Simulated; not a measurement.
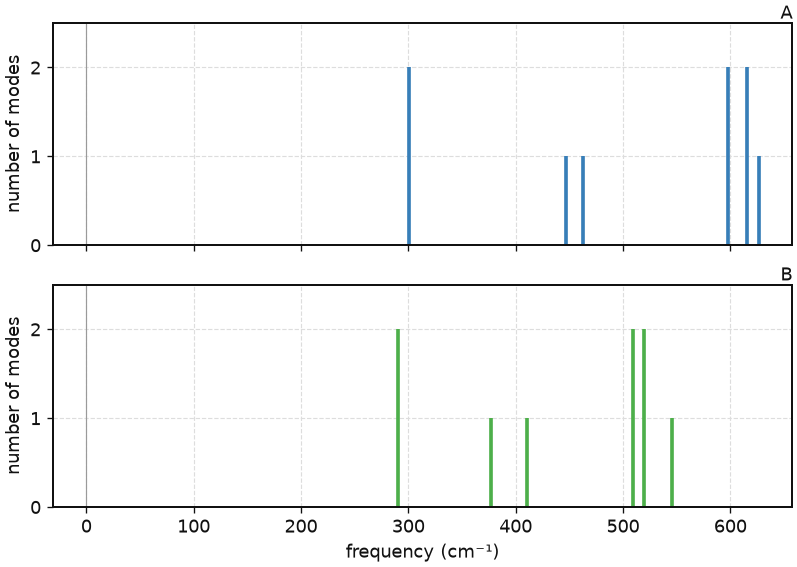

The figure compares two calculations of the zone-centre optical phonon frequencies (the three acoustic modes are left out). The first is for MgO, space group P6_3/mmc (No. 194).

Structure:
```
CELL_PARAMETERS angstrom
3.47559 0.00000 0.00000
-1.73779 3.00995 0.00000
0.00000 0.00000 4.18982
ATOMIC_POSITIONS crystal
Mg 0.66667 0.33333 0.75000
Mg 0.33333 0.66667 0.25000
O 0.66667 0.33333 0.25000
O 0.33333 0.66667 0.75000
```

Method: harmonic phonon frequencies at the zone centre with atoms at rest in the given cell, without the long-range term of polar modes, the three translations left out, imaginary frequencies are negative; plane waves with PAW datasets, Γ-centred k mesh. Level: PBE, no spin polarisation.

wave cutoff 420 eV; k mesh 6×6×6; occupations fixed; pressure 5 GPa; phonon method linear response.

In the second, the cell is compressed by 9.3 % in volume, to 9.94 Å³/atom, with shape and atoms relaxed (pressure 22 GPa against 5). The second calculation uses k mesh 12×12×6.

### Which of A and B is the second calculation, and what did the change do?

A. The highest mode rises from 545.7 to 626.5 cm⁻¹ (+15 %) and the lowest optical mode rises from 290.2 to 300.9 cm⁻¹ (+3.7 %). The shift of the highest mode amounts to a Grüneisen parameter of 1.42.

Of two timed runs behind this (PBE phonon), the shorter needed 60 s of wall time and the longer 2.2 min, on one thread of Intel Xeon Platinum 8488C (Sapphire Rapids). Launch command: `dft run input.yaml --threads 1 --pin off --max-ram 3072MiB --backend cpu --events-out ev --progress --plain --runs-dir out`. The hosts were shared, so the times are rough. The program was a development build.
